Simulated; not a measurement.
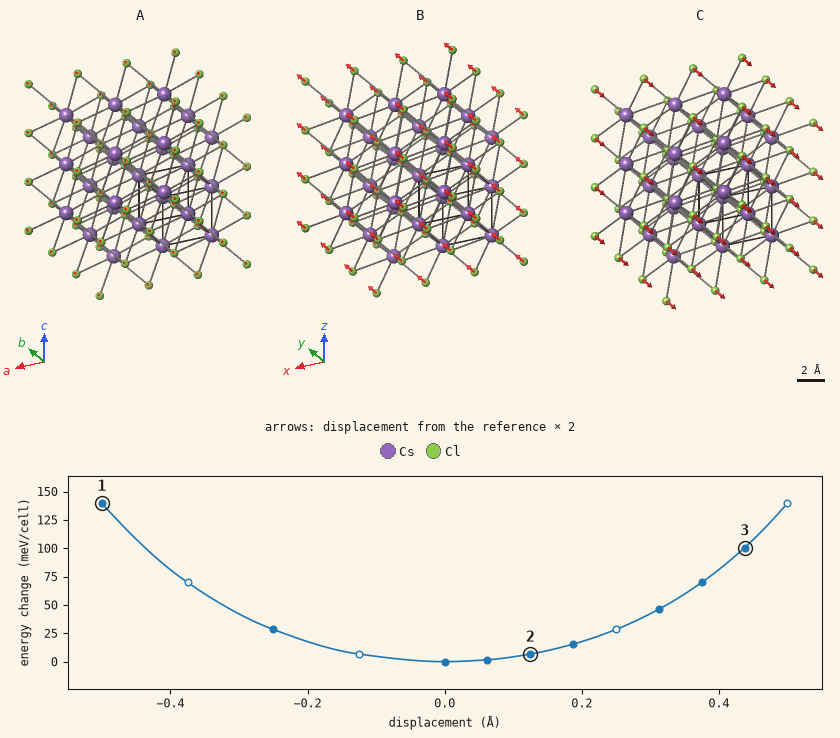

A crystal of CsCl (Pm-3m): the whole Cl sublattice is shifted rigidly, along Cartesian [1 1 1], all else fixed. The frames are shuffled; the numbered points of the plot belong to them. Hollow markers are points alike by symmetry, not computed again. Style: ball-and-stick. Shown: the cell of the calculation, repeated 2 × 2 × 2 with one cell outlined, from a free direction. Red arrows: displacements from the reference.

These are results of DFT PBE, scalar-relativistic, plane waves, PAW, not measurements. Set-up: plane-wave cutoff 420 eV; k-point mesh 6 × 6 × 6; occupations gaussian; smearing width 0.05 eV; no spin polarisation. Energies (free energies at the smearing named) are counted from the cell as listed in its source, which wasn't relaxed.

Which frame belongs to which numbered point?

Answer. Point 1 is frame C (the displacement −0.50 Å, 139.7 meV/cell); 2 is frame A (the displacement 0.125 Å, 6.7 meV/cell); 3 is frame B (the displacement 0.4375 Å, 100.5 meV/cell). The lowest computed point lies at the displacement 0.00 Å (0.0 meV/cell). A fit over the points gives a curvature at zero of about 0.86 eV/Å² per cell. The well is symmetric. At the highest point the shortest interatomic distance is 3.07 Å, against 3.57 Å in the reference. The distortion takes the space group from Pm-3m to R3m.

Cost: 9 of the runs behind this (PBE single point; inputs of 2 atoms) took 1.5 to 4.2 s of wall time each (median 3.2 s), on one thread of Arm Neoverse V1. Launch command: `dft run input.yaml --threads 1 --pin off --max-ram 2560MiB --backend cpu --events-out ev --progress --plain --runs-dir out`. The hosts were shared, so the times are rough. The program was a development build.
